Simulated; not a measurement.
A point defect in SiO2. A set of calculations on one system.

Supercell: a = 9.50 Å, b = 9.50 Å, c = 10.06 Å, α = 118.17°, β = 118.17°, γ = 90.00°.

Method: DFT PBE, scalar-relativistic, plane waves, PAW.

Core electrons are frozen (PAW), so the maps are meaningful between the atoms, not at the nuclei.

## 1. The defect

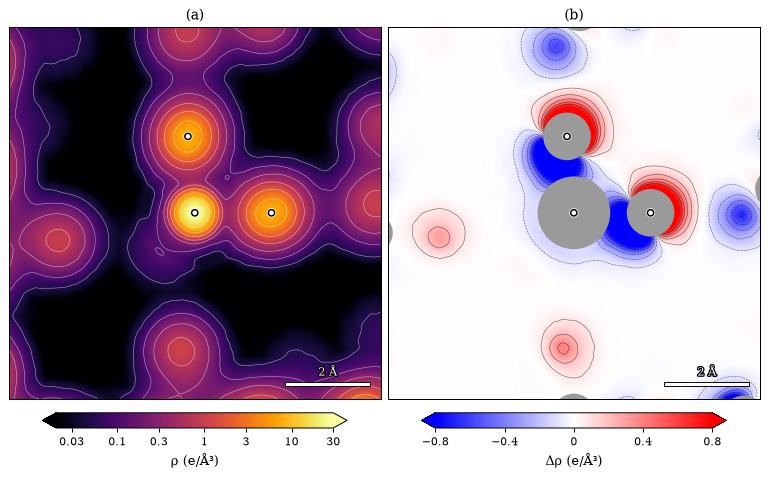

A point defect in SiO2, in a 48-site supercell (relaxed): (a) valence pseudo-density and (b) its difference from the perfect crystal, on a plane through the defect site (centre) and two of its neighbours; periodic copies of the defect may show near the edges. Circles mark nuclei; grey discs cover the cores in (b).

Host space group I-42d; k mesh 2×2×2, Gaussian smearing of 0.05 eV; spin-polarised. Periodic copies of the defect are only 9.5 Å apart, so its states may overlap. The defect started at one place with small seeded moments; other sites and spin states weren't tried.

Which defect is it: Mg on a silicon site, interstitial Li or interstitial H?

Mg on a silicon site: the site holds an atom whose density differs from that of its host twins. Counted by group (filled d shells left out), the cell holds 2 valence electrons fewer than the perfect one.

## 2. Spin

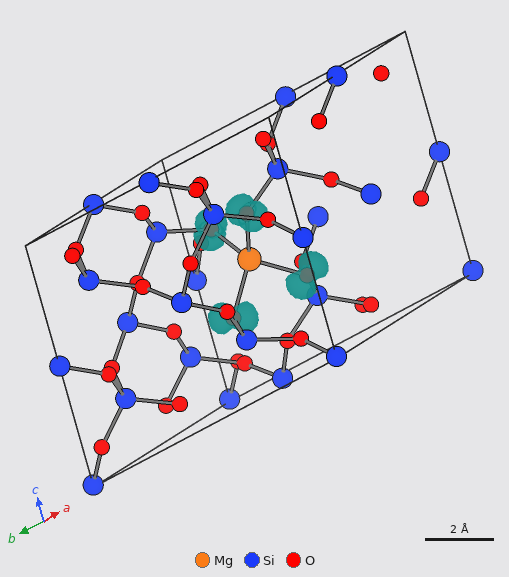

Mg on a silicon site in SiO2 (48-site supercell, relaxed). Spin density (up less down): teal surfaces at +0.15, none at −0.15 e/Å³, in the supercell (defect at the centre) seen at an oblique angle.

How large is the moment, and where does it sit?

The supercell carries 2.0 μB.
- The unpaired spin is localised: over 95 % of it stands above the even share that like atoms far from the site hold, and about 90 % lies on the five atoms within 1.9 Å of the site, out of 48. The largest shares are on four O atoms 1.9 Å from the site (90 % together).
- Shares are sums over atomic cells sized by the Bader volumes.
- Semilocal functionals tend to spread such a state over equivalent atoms; it may sit on fewer of them in truth.
- Semilocal functionals spread out holes in oxides and halides, where they can trap themselves on one or two anions.

## 3. States near the Fermi level

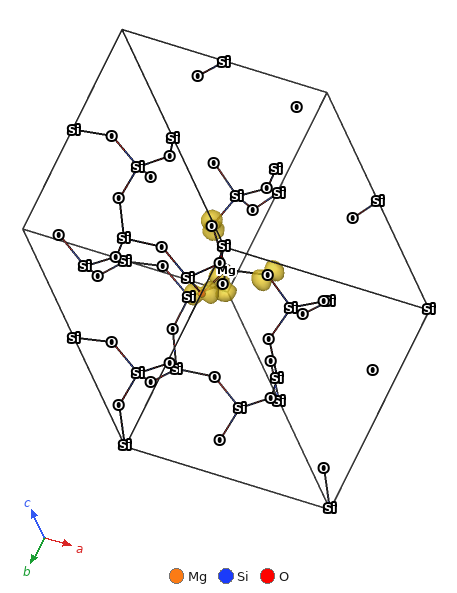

Mg on a silicon site in SiO2 (48-site supercell, relaxed). Density of the Kohn–Sham states between +0.17 and +0.25 eV from the Fermi level (set midway between the highest filled and lowest empty level), scaled to one electron: yellow surface at 0.08 1/Å³, in the supercell (defect at the centre) seen at an oblique angle.

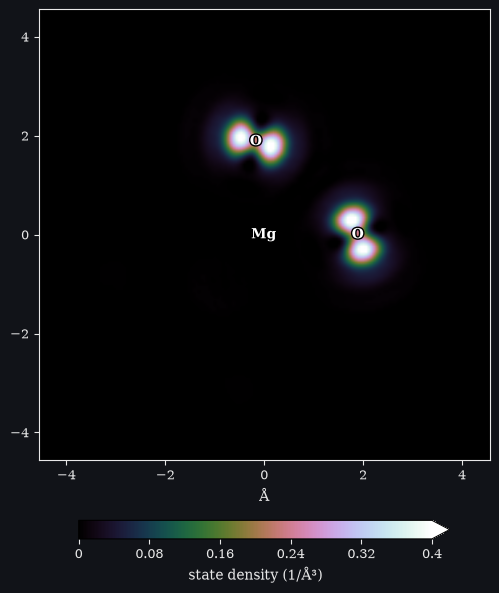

Also shown: a map on a plane through the defect site (centre) and two of its neighbours; periodic copies of the defect may show near the edges.

Is this a localised defect state, and where does it sit?

The summed density of these states is localised: over 95 % of it stands above the even share that like atoms far from the site hold, and about 85 % lies on the five atoms within 1.9 Å of the site, out of 48. The largest shares are on four O atoms 1.9 Å from the site (85 % together).
Shares are sums over atomic cells sized by the Bader volumes.
Semilocal functionals tend to spread such a state over equivalent atoms; it may sit on fewer of them in truth.
Semilocal functionals spread out holes in oxides and halides, where they can trap themselves on one or two anions.
Projected on a minimal set of atomic orbitals, a measure other than the cells, its character is O 2p (over 95 %).
The window holds 2 spin-orbitals, empty, all of one spin.
The perfect supercell's gap on this k mesh is 6.0 eV (semilocal functionals narrow gaps, and a coarse mesh can miss the band edges).

## 4. Changing the charge

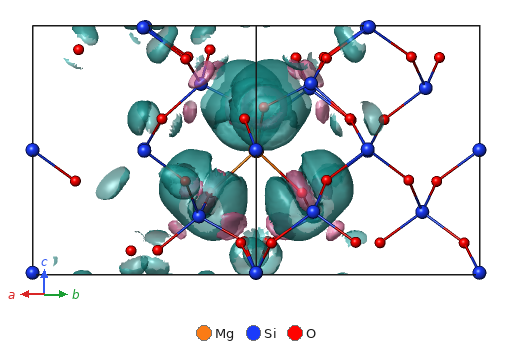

Mg on a silicon site in SiO2 (48-site supercell, charge −1 at the neutral defect's positions). Change of density from the neutral defect, for each electron added, positive where density is gained: teal surfaces at +0.006 and pink ones at −0.006 1/Å³, in the supercell (defect at the centre) seen along [110] (the regions close to the nuclei are left out). Cores are masked to 0.9 Å (Mg), 0.8 Å (Si) and 0.6 Å (O).

Host space group I-42d; k mesh 2×2×2, Gaussian smearing of 0.05 eV; spin-polarised; the charge is compensated by a uniform background, with no correction for the cell's size. Periodic copies of the defect are only 9.5 Å apart, so its states may overlap. The defect started at one place with small seeded moments; other sites and spin states weren't tried.

Where does the charge come from or go?

The map is the change of the whole density, so it holds the host's screening as well as the carrier: about 65 % of it stands above the even share that like atoms far from the site hold, and about 55 % lies on the five atoms within 1.9 Å of the site, out of 48. The largest shares are on four O atoms 1.9 Å from the site (55 % together).
- Shares are sums over atomic cells sized by the Bader volumes.
- The moment goes from 2.0 to 1.0 μB.
- The moment changes by about one μB, so the electron added is of one spin; this alone doesn't say whether it belongs to the defect or to a host band.

Run times: 5.5 min (neutral defect), 12 s (perfect supercell), 81 s (state densities) and 6.8 min (charged defect), on 4 threads of Arm Neoverse N1, on a shared host.
